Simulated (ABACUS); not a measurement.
Run report: Zr, geometry relaxation (part 2 of 2)

The same run, continued: Zr (P6₃/mmc, 2 atoms in the cell); Kohn-Sham DFT of a periodic cell, PBE, SG15 ONCV 1.2 PBE, no spin polarisation (ABACUS 3.10.1); cutoff 1360.57 eV, 8×8×5 k-mesh, fermi-dirac of 0.05 eV. The structure derives from an entry of the Crystallography Open Database. The settings are looser than a standard set-up, so the numbers are not reference values.

Geometry of the input (Å; fractional positions):
```
3.2320  0.0000  0.0000
-1.6160  2.7990  0.0000
0.0000  0.0000  5.1470
Zr 0.6667  0.3333  0.7500
Zr 0.3333  0.6667  0.2500
```

**What the program printed, continued**
```
----------------------------------------------------------

 LCAO ALGORITHM --------------- ION=   1  ELEC=   2--------------------------------

 Density error is 0.0059399246471
----------------------------------------------------------
     Energy           Rydberg                 eV
----------------------------------------------------------
 E_KohnSham     -189.6455764104      -2580.2604396755
 E_Harris       -189.6886074888      -2580.8459075331
 E_Fermi        1.1525549875         15.6813150884
----------------------------------------------------------

 LCAO ALGORITHM --------------- ION=   1  ELEC=   3--------------------------------

 Density error is 0.000333500359224
----------------------------------------------------------
     Energy           Rydberg                 eV
----------------------------------------------------------
 E_KohnSham     -189.6455832238      -2580.2605323768
 E_Harris       -189.6446844907      -2580.2483044856
 E_Fermi        1.1521131490         15.6753035673
----------------------------------------------------------

 LCAO ALGORITHM --------------- ION=   1  ELEC=   4--------------------------------

 Density error is 4.94539306632e-05
----------------------------------------------------------
     Energy           Rydberg                 eV
----------------------------------------------------------
 E_KohnSham     -189.6455832907      -2580.2605332870
 E_Harris       -189.6451211004      -2580.2542448657
 E_Fermi        1.1521328338         15.6755713921
----------------------------------------------------------

 LCAO ALGORITHM --------------- ION=   1  ELEC=   5--------------------------------

 Density error is 1.96004250373e-06
----------------------------------------------------------
     Energy           Rydberg                 eV
----------------------------------------------------------
 E_KohnSham     -189.6455832919      -2580.2605333029
 E_Harris       -189.6455684422      -2580.2603312629
 E_Fermi        1.1521423586         15.6757009840
----------------------------------------------------------

 LCAO ALGORITHM --------------- ION=   1  ELEC=   6--------------------------------

 Density error is 2.32537628825e-07
----------------------------------------------------------
     Energy           Rydberg                 eV
----------------------------------------------------------
 E_KohnSham     -189.6455832918      -2580.2605333021
 E_Harris       -189.6455821680      -2580.2605180121
 E_Fermi        1.1521426340         15.6757047318
----------------------------------------------------------

 LCAO ALGORITHM --------------- ION=   1  ELEC=   7--------------------------------

 Density error is 1.94293790533e-08
----------------------------------------------------------
     Energy           Rydberg                 eV
----------------------------------------------------------
 E_KohnSham     -189.6455832918      -2580.2605333024
 E_KS(sigma->0) -189.6446604350      -2580.2479771918
 E_Harris       -189.6455833901      -2580.2605346400
 E_band         -10.9829571788       -149.4307985217
 E_one_elec     -37.4340322399       -509.3161375787
 E_Hartree      28.8517187025        392.5477714473
 E_xc           -23.9984733955       -326.5159814808
 E_Ewald        -157.0629506453      -2136.9510734690
 E_entropy(-TS) -0.0018457135        -0.0251122211
 E_descf        0.0000000000         0.0000000000
 E_exx          0.0000000000         0.0000000000
 E_Fermi        1.1521426739         15.6757052739
----------------------------------------------------------

 charge density convergence is achieved
 final etot is -2580.2605333 eV
 EFERMI = 15.675705274 eV

 STATE ENERGY(eV) AND OCCUPATIONS    NSPIN == 1
 1/30 kpoint (Cartesian) = 0.0000 0.0000 0.0000 (1264 pws)
       1       -32.5828     0.00625000
       2       -32.4133     0.00625000
       3       -11.3301     0.00625000
       4       -10.2716     0.00625000
       5       -10.2716     0.00625000
       6       -10.2324     0.00625000
       7       -10.1441     0.00625000
       8       -10.1441     0.00625000
       9        9.26558     0.00625000
      10        11.9742     0.00625000
      11        15.9938    1.07781e-05
      12        16.4538    1.09075e-09
      13        16.4538    1.09075e-09
      14        17.1262    1.57462e-15
      15        17.1262    1.57462e-15
      16        18.2879    1.27926e-25

 2/30 kpoint (Cartesian) = -0.040174 0.023194 0.0000 (1255 pws)
       1       -32.5563      0.0375000
       2       -32.3980      0.0375000
       3       -11.2823      0.0375000
       4       -10.4320      0.0375000
       5       -10.3172      0.0375000
       6       -10.3063      0.0375000
       7       -10.2487      0.0375000
       8       -10.1684      0.0375000
       9        9.75008      0.0375000
      10        12.4528      0.0375000
      11        15.5675      0.0336392
      12        16.5759    5.68369e-10
      13        16.8710    1.55459e-12
      14        16.9762    1.89601e-13
      15        17.3440    1.21129e-16
      16        17.6184    5.01188e-19

 3/30 kpoint (Cartesian) = -0.080348 0.046389 0.0000 (1255 pws)
       1       -32.4896      0.0375000
       2       -32.3629      0.0375000
       3       -11.1391      0.0375000
       4       -10.8104      0.0375000
       5       -10.6725      0.0375000
       6       -10.4192      0.0375000
       7       -10.3029      0.0375000
       8       -10.2310      0.0375000
       9        10.9631      0.0375000
      10        13.1950      0.0375000
      11        14.8898      0.0375000
      12        15.1644      0.0374986
      13        15.9416    0.000183144
      14        17.1472    6.20411e-15
      15        17.5120    4.20497e-18
      16        17.9668    4.71500e-22

 4/30 kpoint (Cartesian) = -0.12052 0.069583 0.0000 (1253 pws)
       1       -32.4163      0.0375000
       2       -32.3335      0.0375000
       3       -11.1674      0.0375000
       4       -11.0028      0.0375000
       5       -10.9441      0.0375000
       6       -10.5131      0.0375000
       7       -10.3984      0.0375000
       8       -10.2952      0.0375000
       9        12.1355      0.0375000
      10        12.8368      0.0375000
      11        13.3380      0.0375000
      12        15.6848      0.0170423
      13        16.5671    6.78992e-10
      14        16.6583    1.09565e-10
      15        17.0092    9.80362e-14
      16        20.2209    1.24458e-41

 5/30 kpoint (Cartesian) = 0.16070 0.27833 0.0000 (1229 pws)
       1       -32.3811      0.0187500
       2       -32.3250      0.0187500
       3       -11.3118      0.0187500
       4       -11.1232      0.0187500
       5       -10.8268      0.0187500
       6       -10.5499      0.0187500
       7       -10.4726      0.0187500
       8       -10.3218      0.0187500
       9        12.4505      0.0187500
      10        12.6186      0.0187500
      11        12.8602      0.0187500
      12        16.3528    2.46605e-08
      13        16.3556    2.33215e-08
      14        16.7058    2.11804e-11
      15        17.0413    2.58030e-14
      16        21.0943    1.61331e-49

 6/30 kpoint (Cartesian) = -0.040174 0.069583 0.0000 (1246 pws)
       1       -32.5096      0.0375000
       2       -32.3728      0.0375000
       3       -11.1854      0.0375000
       4       -10.6530      0.0375000
       5       -10.6059      0.0375000
       6       -10.3706      0.0375000
       7       -10.2842      0.0375000
       8       -10.2457      0.0375000
       9        10.6196      0.0375000
      10        13.2330      0.0375000
      11        14.8736      0.0375000
      12        15.6829      0.0174043
      13        16.1938    1.18632e-06
      14        16.7880    8.18307e-12
      15        17.2041    1.98933e-15
      16        18.1062    2.90183e-23

[... levels at 24 further k points ...]

 correction force for each atom along direction 1 is -6.93889e-17
 correction force for each atom along direction 2 is 7.87391e-15
 correction force for each atom along direction 3 is 1.60323e-14
------------------------------------------------------------------------------------------
 TOTAL-FORCE (eV/Angstrom)
------------------------------------------------------------------------------------------
                       Zr1         0.0000000000         0.0000000000         0.0000000000
                       Zr2         0.0000000000         0.0000000000         0.0000000000
------------------------------------------------------------------------------------------

----------------------------------------------------------------
 TOTAL-STRESS (KBAR)
----------------------------------------------------------------
        -0.1115432010         0.0000000000         0.0000000000
        -0.0000000000        -0.1115432010         0.0000000000
         0.0000000000        -0.0000000000        -0.2128346314
----------------------------------------------------------------
 TOTAL-PRESSURE: -0.145307 KBAR

 --------------------------------------------
 !FINAL_ETOT_IS -2580.2605333023966523 eV
 --------------------------------------------
```

**Standard output**
```
ABACUS v3.10.1

               Atomic-orbital Based Ab-initio Computation at UStc

%%%%%%%%%%%%%%%%%%%%%%%%%%%%%%%%%%%%%%%%%%%%%%%%%%%%%%%%%%%%%%%%%%%%%%%%%%%%%%%%%%%%%%%%%%%%%%%%%%%%%%%%%
 Warning: the number of valence electrons in pseudopotential > 4 for Zr: [Kr] 4d2 5s2
 Pseudopotentials with additional electrons can yield (more) accurate outcomes, but may be less efficient.
 If you're confident that your chosen pseudopotential is appropriate, you can safely ignore this warning.
%%%%%%%%%%%%%%%%%%%%%%%%%%%%%%%%%%%%%%%%%%%%%%%%%%%%%%%%%%%%%%%%%%%%%%%%%%%%%%%%%%%%%%%%%%%%%%%%%%%%%%%%%

 UNIFORM GRID DIM        : 40 * 40 * 64
 UNIFORM GRID DIM(BIG)   : 8 * 8 * 16
 ---------------------------------------------------------
 Self-consistent calculations for electrons
 ---------------------------------------------------------
 SPIN    KPOINTS         PROCESSORS  THREADS     NBASE
 1       30              4           4           20
 ---------------------------------------------------------
 Use Systematically Improvable Atomic bases
 ---------------------------------------------------------
 ELEMENT ORBITALS        NBASE       NATOM       XC
 Zr      2s1p1d-8au      10          2
 ---------------------------------------------------------
 Initial plane wave basis and FFT box
 ---------------------------------------------------------
 -------------------------------------------
 SELF-CONSISTENT :
 -------------------------------------------
 START CHARGE      : atomic
 ITER       ETOT/eV          EDIFF/eV         DRHO
 GV1     -2.58026128e+03   0.00000000e+00   1.7459e-02
 GV2     -2.58026044e+03   8.38515117e-04   5.9399e-03
 GV3     -2.58026053e+03  -9.27013053e-05   3.3350e-04
 GV4     -2.58026053e+03  -9.10257742e-07   4.9454e-05
 GV5     -2.58026053e+03  -1.59044689e-08   1.9600e-06
 GV6     -2.58026053e+03   8.06263652e-10   2.3254e-07
 GV7     -2.58026053e+03  -2.67594459e-10   1.9429e-08
----------------------------------------------------------------
 TOTAL-STRESS (KBAR)
----------------------------------------------------------------
        -0.1115432010         0.0000000000         0.0000000000
        -0.0000000000        -0.1115432010         0.0000000000
         0.0000000000        -0.0000000000        -0.2128346314
----------------------------------------------------------------
 TOTAL-PRESSURE: -0.145307 KBAR
```

**File mulliken.txt**
```
 0
CALCULATE THE MULLIkEN ANALYSIS FOR EACH ATOM
 Total charge:	24
Decomposed Mulliken populations
0                             Zeta of Zr              Spin 1
s                                      0              2.0058
s                                      1              0.9300
SUM OVER M+Zeta                                       2.9358

pz                                     0              1.9948
px                                     0              1.9920
py                                     0              1.9959
SUM OVER M                                            5.9827
SUM OVER M+Zeta                                       5.9827

dz^2                                   0              0.6846
dxz                                    0              0.7255
dyz                                    0              0.3843
dx^2-y^2                               0              0.4225
dxy                                    0              0.8646
SUM OVER M                                            3.0815
SUM OVER M+Zeta                                       3.0815

SUM OVER M+Zeta+L                                    12.0000

Total Charge on atom:                 Zr             12.0000


1                             Zeta of Zr              Spin 1
s                                      0              2.0058
s                                      1              0.9300
SUM OVER M+Zeta                                       2.9358

pz                                     0              1.9948
px                                     0              1.9920
py                                     0              1.9959
SUM OVER M                                            5.9827
SUM OVER M+Zeta                                       5.9827

dz^2                                   0              0.6846
dxz                                    0              0.7255
dyz                                    0              0.3843
dx^2-y^2                               0              0.4225
dxy                                    0              0.8646
SUM OVER M                                            3.0815
SUM OVER M+Zeta                                       3.0815

SUM OVER M+Zeta+L                                    12.0000

Total Charge on atom:                 Zr             12.0000
```

**Trajectory as extended XYZ (Å, eV, eV/Å), 7 frames, from step=0 to step=6**
```
2
Lattice="3.2320 0.0000 0.0000 -1.6160 2.7990 0.0000 0.0000 0.0000 5.1470" Properties=species:S:1:pos:R:3:forces:R:3 step=0 energy=-2580.18835 pressure_GPa=-6.42
Zr    1.6160    0.9330    3.8603    0.0000   0.0000   0.0000
Zr    0.0000    1.8660    1.2868    0.0000   0.0000   0.0000
2
Lattice="3.2075 0.0000 0.0000 -1.6037 2.7778 0.0000 0.0000 0.0000 5.1225" Properties=species:S:1:pos:R:3:forces:R:3 step=1 energy=-2580.22067 pressure_GPa=-4.26
Zr    1.6037    0.9259    3.8419    0.0000   0.0000   0.0000
Zr    0.0000    1.8518    1.2806    0.0000   0.0000   0.0000
2
Lattice="3.1566 0.0000 0.0000 -1.5783 2.7337 0.0000 0.0000 0.0000 5.0844" Properties=species:S:1:pos:R:3:forces:R:3 step=2 energy=-2580.24661 pressure_GPa=0.51
Zr    1.5783    0.9112    3.8133    0.0000   0.0000   0.0000
Zr    0.0000    1.8225    1.2711    0.0000   0.0000   0.0000
2
Lattice="3.1545 0.0000 0.0000 -1.5772 2.7318 0.0000 0.0000 0.0000 5.0954" Properties=species:S:1:pos:R:3:forces:R:3 step=3 energy=-2580.24816 pressure_GPa=0.39
Zr    1.5772    0.9106    3.8215    0.0000   0.0000   0.0000
Zr    0.0000    1.8212    1.2738    0.0000   0.0000   0.0000
2
Lattice="3.0801 0.0000 0.0000 -1.5401 2.6675 0.0000 0.0000 0.0000 5.3658" Properties=species:S:1:pos:R:3:forces:R:3 step=4 energy=-2580.25376 pressure_GPa=-0.25
Zr    1.5401    0.8892    4.0243    0.0000   0.0000   0.0000
Zr    0.0000    1.7783    1.3414    0.0000   0.0000   0.0000
2
Lattice="3.1131 0.0000 0.0000 -1.5566 2.6961 0.0000 0.0000 0.0000 5.2444" Properties=species:S:1:pos:R:3:forces:R:3 step=5 energy=-2580.26052 pressure_GPa=-0.06
Zr    1.5566    0.8987    3.9333    0.0000   0.0000   0.0000
Zr    0.0000    1.7974    1.3111    0.0000   0.0000   0.0000
2
Lattice="3.1115 0.0000 0.0000 -1.5557 2.6946 0.0000 0.0000 0.0000 5.2482" Properties=species:S:1:pos:R:3:forces:R:3 step=6 energy=-2580.26053 pressure_GPa=-0.01
Zr    1.5557    0.8982    3.9362    0.0000   0.0000   0.0000
Zr    0.0000    1.7964    1.3121    0.0000   0.0000   0.0000
```

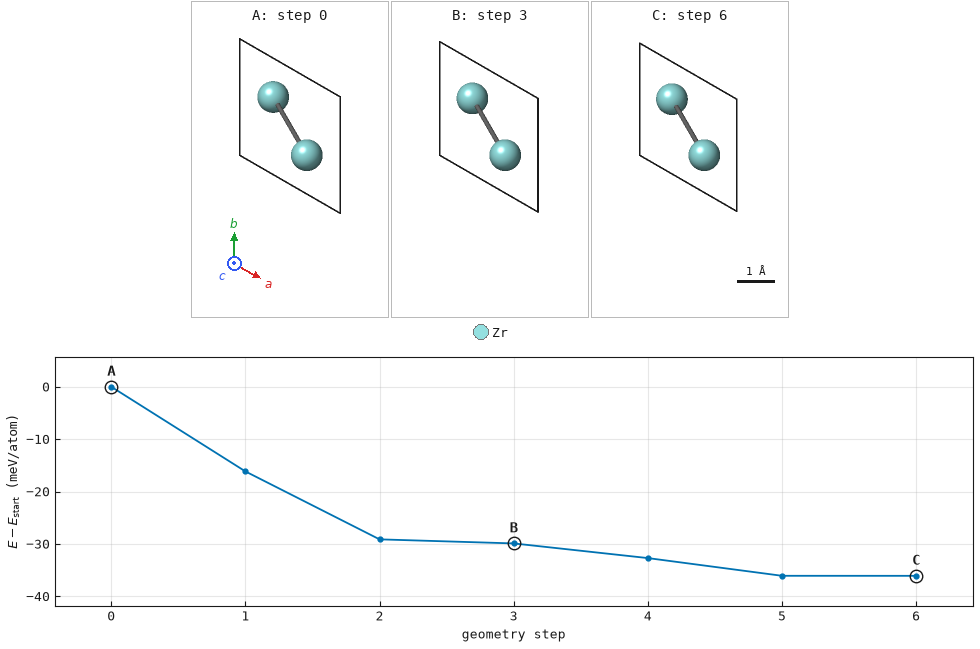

*Frames of the relaxation (ball-and-stick view of the cell of the calculation, along the c axis) above the curves, on which the letters mark them (steps are counted from 0).*

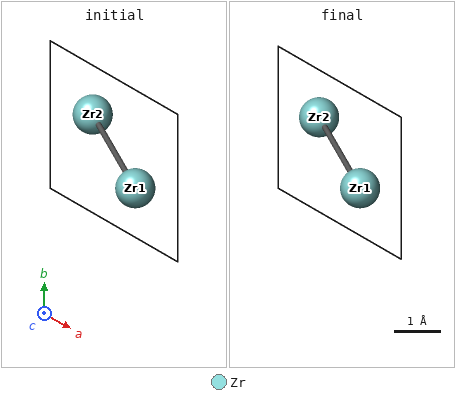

*Before (left) and after (right) the relaxation, at one scale (ball-and-stick view of the cell of the calculation, along the c axis).*

The atoms keep their places relative to the cell (all moves are under 0.005 Å). Cell: a = b 3.232 → 3.111 Å (−3.7 %), c 5.147 → 5.248 Å (+2.0 %). Volume −5.5 %. Distances before and after: Zr1–Zr1 3.232 → 3.111 Å. The space group stays P6_3/mmc (No. 194). Over 6 geometry steps the energy falls by 36.1 meV per atom. All forces vanish by symmetry, so only the cell relaxes. The pressure goes from −6.42 to −0.01 GPa. (Atoms are counted from 1 in the order of the input.)
